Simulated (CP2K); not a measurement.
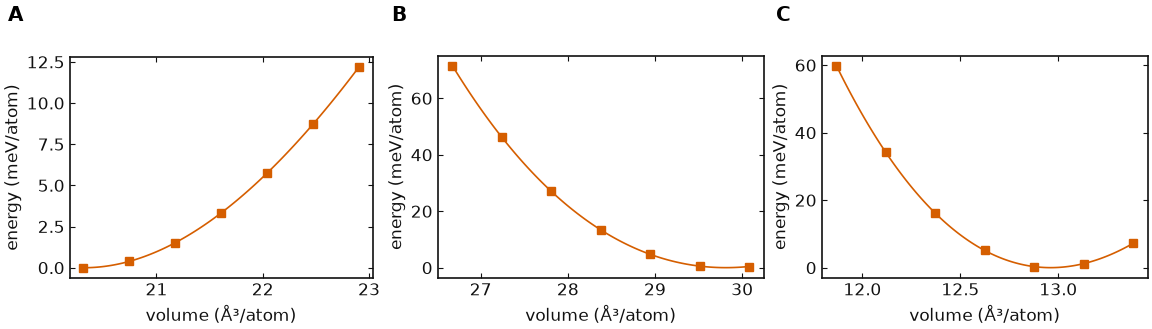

Each panel shows the energy against volume for one of these solids: Bi₂Se₃, R-3m (No. 166); Li, Im-3m (No. 229); SiO₂, P3_121 (No. 152).

How it was computed, with CP2K 2026.2: DFT in Gaussian orbitals with a plane-wave density, no spin polarisation; energies at scaled volumes of the given cell, shape and fractions fixed, counted from the fit's minimum, third-order Birch-Murnaghan fit. Level: PBE.

Q: Which panel belongs to which solid?

A: A is Li (energy from 0.00 meV/atom to 12.19 meV/atom, V0 20.32 Å³/atom, B0 14.4 GPa); B is Bi₂Se₃ (energy from 0.42 meV/atom to 71.57 meV/atom, V0 29.81 Å³/atom, B0 56.7 GPa); C is SiO₂ (energy from 0.30 meV/atom to 59.86 meV/atom, V0 12.96 Å³/atom, B0 178 GPa).

For Bi₂Se₃, limits of the calculation: spin-orbit coupling left out, heavy elements; the atomic fractions, and in a volume scan the shape, are frozen while scaling, which makes layered, chain and framework solids too stiff.

For Li, limits of the calculation: the fit and the printed pressures may not fully agree, or the minimum may lie near the end of the range.

For SiO₂, limits of the calculation: the atomic fractions, and in a volume scan the shape, are frozen while scaling, which makes layered, chain and framework solids too stiff.

Cost: 3 timed runs behind this (PBE equation of state) took 56 s to 6.8 min of wall time each, on 1 to 3 threads of AMD EPYC 7R43 (Zen 3) or Arm Neoverse V2. The hosts were shared with other jobs, which can slow a run.
